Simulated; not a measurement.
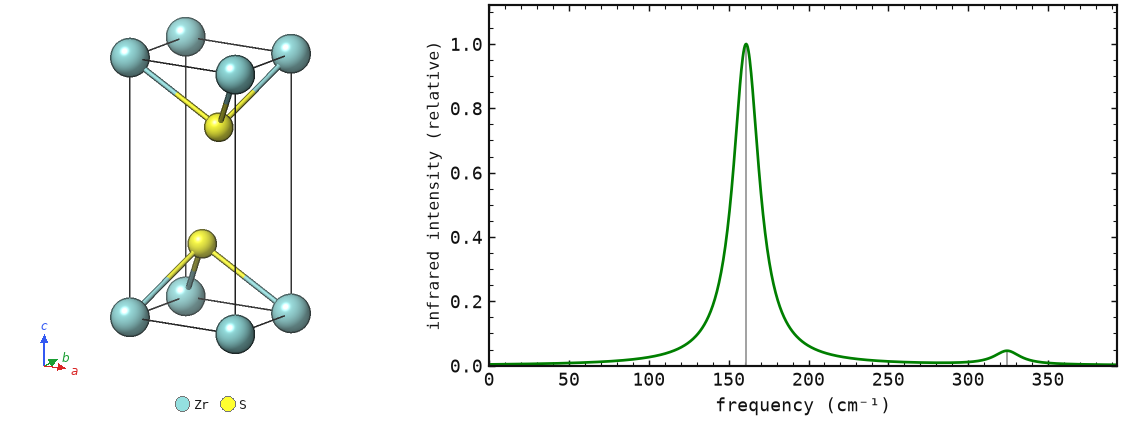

Caption: Infrared spectrum of the zone-centre phonons for ZrS₂, space group P-3m1 (No. 164). Lines are broadened by Lorentzians of 20 cm⁻¹ full width; the spectrum is scaled to its strongest line. These are zero-field (TO) frequencies; inactive modes don't show. The conventional cell is drawn beside the plot.

The strongest infrared line is at 160.9 cm⁻¹, and no other reaches 6 % of it.

Computed with an electronic-structure code: infrared-active and silent optical phonons at the zone centre of an insulator with atoms at rest in the given cell, intensity summed over the level, zero macroscopic field, imaginary frequencies are negative; PAW. Level: PBEsol, no spin polarisation.

```tsv
setting	value
wave cutoff	420 eV
k mesh	12×12×6
occupations	fixed
volume relative to the relaxed cell	0.98
```

Structure:
```
CELL_PARAMETERS angstrom
3.61911 0.00000 0.00000
-1.80955 3.13424 0.00000
0.00000 0.00000 5.79610
ATOMIC_POSITIONS crystal
Zr 0.00000 0.00000 0.00000
S 0.33333 0.66667 0.25113
S 0.66667 0.33333 0.74887
```

Keep in mind: a crossing between the sampled k points may be missed.

The PBEsol phonon run behind this needed 1.8 min (wall time) on one thread of AMD EPYC 9R45 (Zen 5), with a peak memory of 1.4 GiB. Command: `dft run input.yaml --threads 1 --pin off --max-ram 3072MiB --backend cpu --events-out ev --progress --plain --runs-dir out`. The host was shared with other jobs. The program was a development build.
